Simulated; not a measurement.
## Electronic structure of FeHO$_{2}$ in real space

```yaml
crystal:
  lattice:
    - [0.00000, 3.01780, 0.00000]
    - [0.00000, 0.00000, 4.59790]
    - [9.95100, 0.00000, 0.00000]
  atoms:
    - { symbol: Fe, position: [0.00000, 0.79893, 0.85366] }
    - { symbol: Fe, position: [0.50000, 0.70107, 0.14634] }
    - { symbol: Fe, position: [0.50000, 0.29893, 0.64634] }
    - { symbol: Fe, position: [0.00000, 0.20107, 0.35366] }
    - { symbol: H, position: [0.00000, 0.12900, 0.08200] }
    - { symbol: H, position: [0.50000, 0.37100, 0.91800] }
    - { symbol: H, position: [0.50000, 0.62900, 0.41800] }
    - { symbol: H, position: [0.00000, 0.87100, 0.58200] }
    - { symbol: O, position: [0.00000, 0.45570, 0.19914] }
    - { symbol: O, position: [0.50000, 0.04430, 0.80086] }
    - { symbol: O, position: [0.50000, 0.95570, 0.30086] }
    - { symbol: O, position: [0.00000, 0.54430, 0.69914] }
    - { symbol: O, position: [0.00000, 0.94870, 0.05298] }
    - { symbol: O, position: [0.50000, 0.55130, 0.94702] }
    - { symbol: O, position: [0.50000, 0.44870, 0.44702] }
    - { symbol: O, position: [0.00000, 0.05130, 0.55298] }
```

Space group Pnma (the run itself found Pmc21); spin-polarised.

Theory: DFT PBE, scalar-relativistic, plane waves, PAW.

In a PAW calculation such maps are meaningful between the atoms, not at the nuclei.

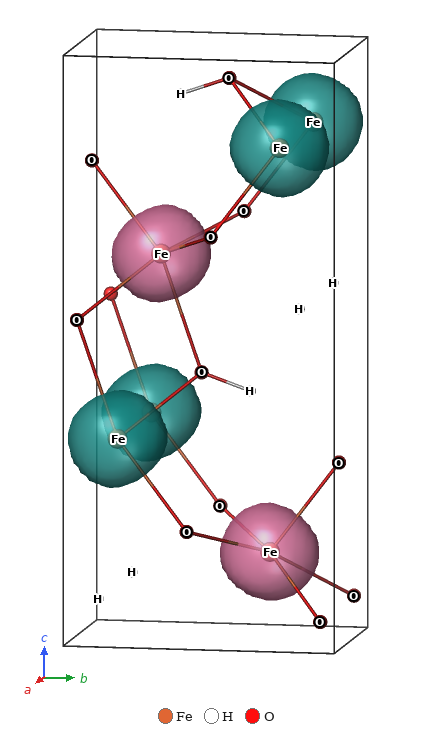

Figure 1. Isosurfaces of the spin density (up minus down) at +0.3 (teal) and −0.3 e/Å³ (pink), seen slightly off an axis. Sticks mark near contacts.

**Which atoms carry the moments, and with what signs?**

The largest spin moments sit on Fe: +3.5 μB (×2) and −3.5 μB (×2) in one cell of 16 atoms, with smaller moments on O (±0.08 μB): antiferromagnetic in this solution, which needn't be the ground state, with nearest magnetic neighbours parallel and the sign changing further off. The cell of the calculation (16 atoms) carries 0.0 μB of net spin moment.

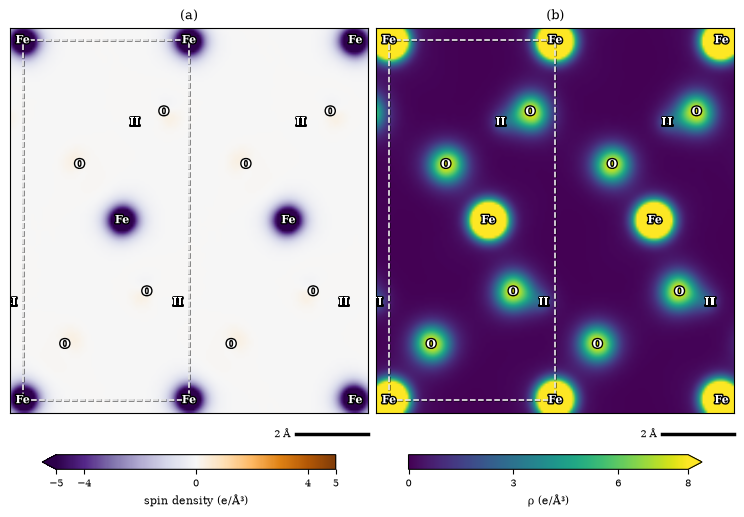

Figure 2. (a) spin density (up minus down); (b) valence charge density (pseudo) on the (100) plane of the cell of the magnetic structure.

**Describe what can be read from this map.**

- Atoms in the plane: Fe, H and O.
- O–H (0.88 Å): ρ is about 4.7 e/Å³ halfway.
- Fe–O (1.93 Å): ρ is about 0.72 e/Å³ halfway.
- Fe–O (2.10 Å): ρ is about 0.46 e/Å³ halfway.
- Between the atoms the lowest density in this plane is 0.02 e/Å³.

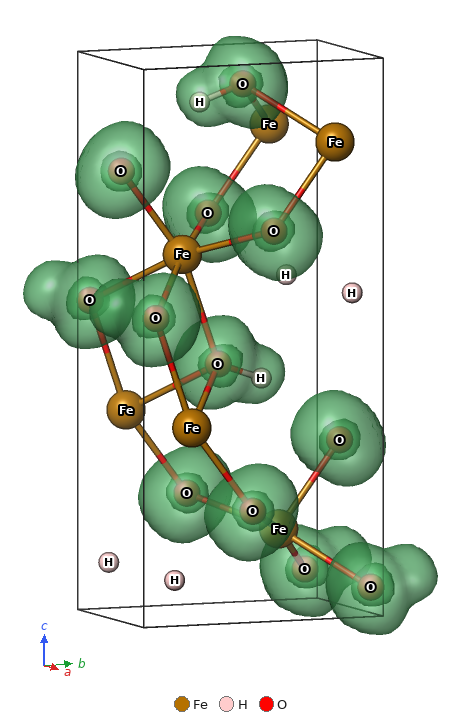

Figure 3. Isosurface of the electron localisation function at 0.7 (green), seen slightly off an axis. Only the valence region is drawn (cores and ρ < 0.01 e/Å³ removed). Sticks mark near contacts.

**Describe the localisation domains.**

At this value the surface marks out four regions wrapped around O (the valence shell of each) and four joined regions spread over several atoms (H, O), in which their bonds and any lone pairs are merged, counted in one cell of 16 atoms. Any copies at cell faces, edges or corners count once.


O–H (0.88 Å): the ELF climbs to about 1 towards the hydrogen, as it does in any bond to H (an ordinary covalent bond to hydrogen). Fe–O (1.93 Å): the ELF peaks at about 0.80 in the valence shell of O, 0.6 Å from its nucleus, and is about 0.20 at the midpoint (no shared electron pair shows on this line).

**Metal or insulator at this level of theory?**

It is gapped, with a Kohn–Sham gap of 0.39 eV at the computed k-points (the band edges may lie off the mesh, which would make the gap smaller).

The PBE single point behind this (16 atoms in its input) took 41 s on 4 threads of AMD EPYC 7R43 (Zen 3), with a peak memory of 0.99 GiB. Launch command: `dft run input.yaml --threads 4 --pin off --max-ram 10240MiB --backend cpu --events-out ev --progress --plain --runs-dir out`. The host was shared, so the time is rough. The program was a development build.
